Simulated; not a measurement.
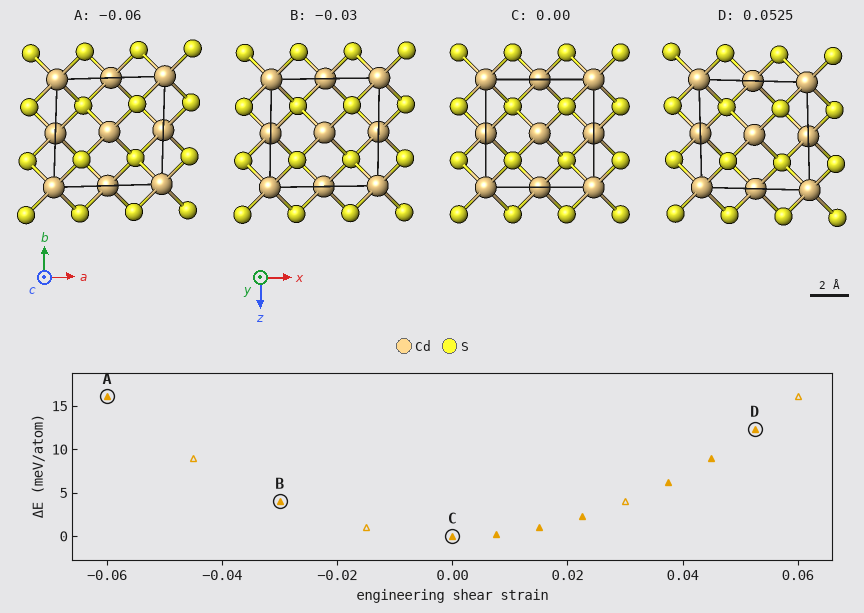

Energy scan for a crystal of CdS (F-43m), in which the cell is strained in shear in the xz plane, with the atoms kept at their fractional coordinates. x, y and z are the Cartesian axes of the input. The lettered frames are marked on the plot. Hollow markers are points alike by symmetry, not computed again. A ball-and-stick model of the conventional cell (4 times the calculation's cell), seen along the c axis. Lengths and directions refer to the drawn axes.

These are results of an electronic-structure code, DFT PBE, scalar-relativistic, plane waves, PAW, not measurements. Set-up: plane-wave cutoff 420 eV; k-point mesh 8 × 8 × 8; occupations gaussian; smearing width 0.05 eV; no spin polarisation. Energies (free energies at the smearing named) are counted from the cell as listed in its source, which wasn't relaxed.

> Describe the profile.

The lowest computed point lies at the strain 0.00 (0.0 meV/atom). At the ends of the scan the energy is 16.1 meV/atom (−0.06) and 16.1 meV/atom (0.06). The unrelaxed reference is under a pressure of 3.3 GPa. The distortion takes the space group from F-43m to Imm2. At the strain −0.06 the cell of the drawing goes a 5.820 → 5.823 Å, b 5.820 → 5.823 Å, γ 90.0° → 86.6°.

Run times: 8 of the runs behind this (PBE single point; inputs of 2 atoms) needed 2.9 to 6.3 s of wall time each (median 6.2 s), on one thread of Arm Neoverse V1. Launch command: `dft run input.yaml --threads 1 --pin off --max-ram 2560MiB --backend cpu --events-out ev --progress --plain --runs-dir out`. The hosts were shared with other jobs. The program was a development build.
